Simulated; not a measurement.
## A series of single points on NbTe$_{2}$

System: NbTe$_{2}$ (P-3m1, 3 atoms in the cell).
Method: Kohn-Sham DFT of a periodic cell, PBEsol, built-in PAW, no spin polarisation.

The 5 runs differ only in the geometry, by an even scaling of the cell at fixed fractional positions. The structure derives from a Materials Project entry.

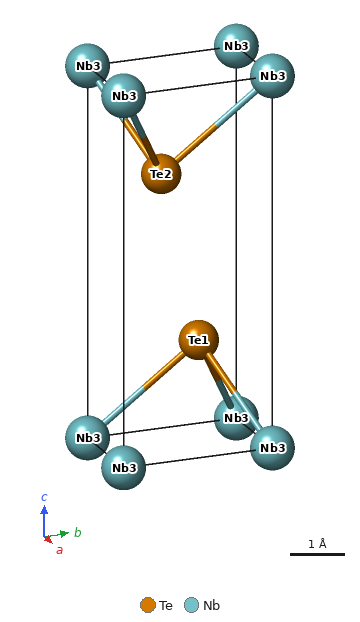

Figure 1. The structure of run 3 (ball-and-stick view of the cell of the calculation, seen slightly off an axis; atoms are numbered from 1 in the order of the input).

### Input of run 3
```yaml
crystal:
  lattice:
    - [3.6954937694, 0.0, 0.0]
    - [-1.8477468846, 3.2003914837, 0.0]
    - [0.0, 0.0, 7.1002900801]
  atoms:
    - { symbol: Te, position: [0.3333333333, 0.6666666667, 0.25436777] }
    - { symbol: Te, position: [0.6666666667, 0.3333333333, 0.74563223] }
    - { symbol: Nb, position: [0.0, 0.0, 0.0] }
hamiltonian:
  xc: pbesol
  pseudopotentials: { kind: paw }
kpoints:
  mp_grid: { grid: [8, 8, 4] }
scf:
  occupations: { method: fermi_dirac, width: 0.05 }
output:
  forces: true
  stress: true
  eigenvalues: true
```

Command:
```bash
dft run input.yaml --threads 2 --pin off --max-ram 5632MiB --backend cpu --events-out ev --progress --plain --runs-dir out
```

Run 4 differs from it as follows:
```diff
-    - [3.6954937694, 0.0, 0.0]
-    - [-1.8477468846, 3.2003914837, 0.0]
-    - [0.0, 0.0, 7.1002900801]
+    - [3.7204640793, 0.0, 0.0]
+    - [-1.8602320396, 3.2220164065, 0.0]
+    - [0.0, 0.0, 7.1482664684]
```

### Results, with one run withheld

| run | volume per atom (Å³) | free energy per atom, from the lowest run given (meV) | pressure (GPa) |
| --- | --- | --- | --- |
| 1 | 26.849 | 1.56 | 1.36 |
| 2 | 27.421 | 0.00 | −0.45 |
| 3 | 27.992 | 4.53 | −2.06 |
| 4 | 28.563 | ? | ? |
| 5 | 29.706 | 48.54 | −5.95 |

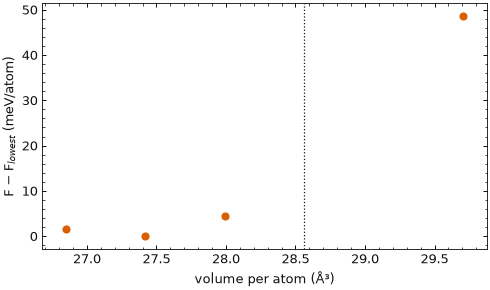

Figure 2. Free energy per atom of the runs given; the dotted line marks run 4.

Fit the runs given and predict run 4.

A quadratic polynomial in V^(−2/3) (the Birch–Murnaghan form), fitted to the 4 runs given, misses them by at most 0.02 meV per atom. With x = V^(−2/3) − 0.10856 Å⁻², it reads F = 4.0836 − 4721.1 x + 1.3036e+06 x² (meV per atom). At run 4 it gives 14.45 meV per atom, and the run itself gives 14.51. The slope of the fit gives a pressure −dF/dV of −3.50 GPa there, and the run prints −3.51 GPa. The fit has its minimum at 27.272 Å³ per atom, where V d²F/dV² gives 82.9 GPa. Cell shape and fractional positions are held, so this is the stiffness under even scaling; the relaxed bulk modulus wasn't computed and can be far lower in a crystal of layers, chains or molecules like this one.

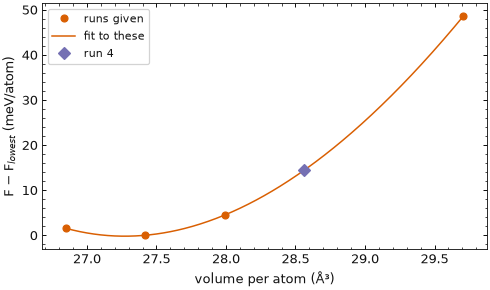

Figure 3. The fit and the withheld run.

### Output, shortened to warnings, some set-up lines, iterations and results (run 4)
```
Basis set: ecut = 420 eV, 1703 PW (Γ), exchange–correlation on 50×50×96 points (8 copies of the dense FFT grid, shifted against one another)
Symmetry: 12 space group operations
k-points: 35 of 256
Initial density: superposition of atomic densities (neutral atoms: chi_scale 0, normalization atom), corrected by the library's trained network
[...]
SCF iter   1: F=—  HF=-18299.730771 eV  |F-HF|=—  |Δ(HF+E_count)|=         —  Δρ=3.17e-3  dr2=7.98e-3  ethr=1.77e-3  ⟨swp⟩=6.3  Hψ=4286  notcnv=0
SCF iter   2: F=—  HF=-18299.728624 eV  |F-HF|=—  |Δ(HF+E_count)|=   2.15e-3  Δρ=8.58e-4  dr2=5.73e-4  ethr=1.77e-5  ⟨swp⟩=2.7  Hψ=2099  notcnv=0
SCF iter   3: F=—  HF=-18299.728518 eV  |F-HF|=—  |Δ(HF+E_count)|=   1.06e-4  Δρ=3.26e-4  dr2=9.79e-5  ethr=1.27e-6  ⟨swp⟩=2.0  Hψ=1736  notcnv=0
SCF iter   4: F=—  HF=-18299.728490 eV  |F-HF|=—  |Δ(HF+E_count)|=   2.80e-5  Δρ=1.18e-4  dr2=1.24e-5  ethr=2.17e-7  ⟨swp⟩=2.0  Hψ=1689  notcnv=0
SCF iter   5: F=—  HF=-18299.728486 eV  |F-HF|=—  |Δ(HF+E_count)|=   4.40e-6  Δρ=2.83e-5  dr2=5.58e-7  ethr=2.76e-8  ⟨swp⟩=2.0  Hψ=1691  notcnv=0
SCF iter   6: F=-18299.728486 eV  HF=-18299.728486 eV  |F-HF|=6.18e-8  |Δ(HF+E_count)|=   9.65e-8  Δρ=8.63e-6  dr2=8.76e-8  ethr=2.22e-10  ⟨swp⟩=6.0  Hψ=3989  notcnv=0
SCF 1 converged in 6 iterations: F = -18299.728486 eV  dr2 = 8.76e-8
SCF converged after 6 iterations
Free energy (F): -18299.728486 eV
Harris-Foulkes:  -18299.728486 eV  (|F-HF|=6.18e-8)
Internal energy: -18299.707312 eV  (E = F + TS)
E sigma→0 (E₀):  -18299.717899 eV
Entropy (-TS):   -0.021174 eV (-7.058 meV/atom)
Fermi energy:    10.552697 eV
--- Per-component energies (eV) ---
  E_band       = -637.205084
  E_kinetic    = 753.549965
  E_local      = -3712.906531  (includes V_loc(G=0)·N_el)
  E_nonlocal   = -493.672996
  E_hartree    = 2052.620879
  E_xc         = -420.159782
  E_vxc        = -419.481883  (∫ρ·V_xc dr)
  E_paw        = -12187.736340  (= ΣΔE_a)
  E_vpaw       = -869.935840  (= ΣTr[D̂ρ^β])
  E_aug_tail   = -0.000336  (compensation charges beyond the density's cutoff)
  E_ewald      = -4292.340511
  E_core_change = 0.938339  (= ΣΔE_core)
  E_smearing   = -0.021174  (= −TS)
  E_closure    = -0.000000  (closes the sum)
  Σ components = -18299.728486   (vs F -18299.728486, Δ=0.00e0)
--- Forces (eV/Å), atoms counted from 1 ---
  atom   1  Te    -0.00000000    -0.00000000    -0.13103757
  atom   2  Te    -0.00000000     0.00000000     0.13103757
  atom   3  Nb     0.00000000    -0.00000000     0.00000000
  max |Σ_I F_I| component: 2.78e-17 eV/Å
--- Stress (GPa, compression-positive) ---
       -3.990808       0.000000      -0.000000
        0.000000      -3.990808      -0.000000
       -0.000000      -0.000000      -2.541861
  P = ⅓ Tr σ = -3.5078 GPa (-35.078 kbar)
```
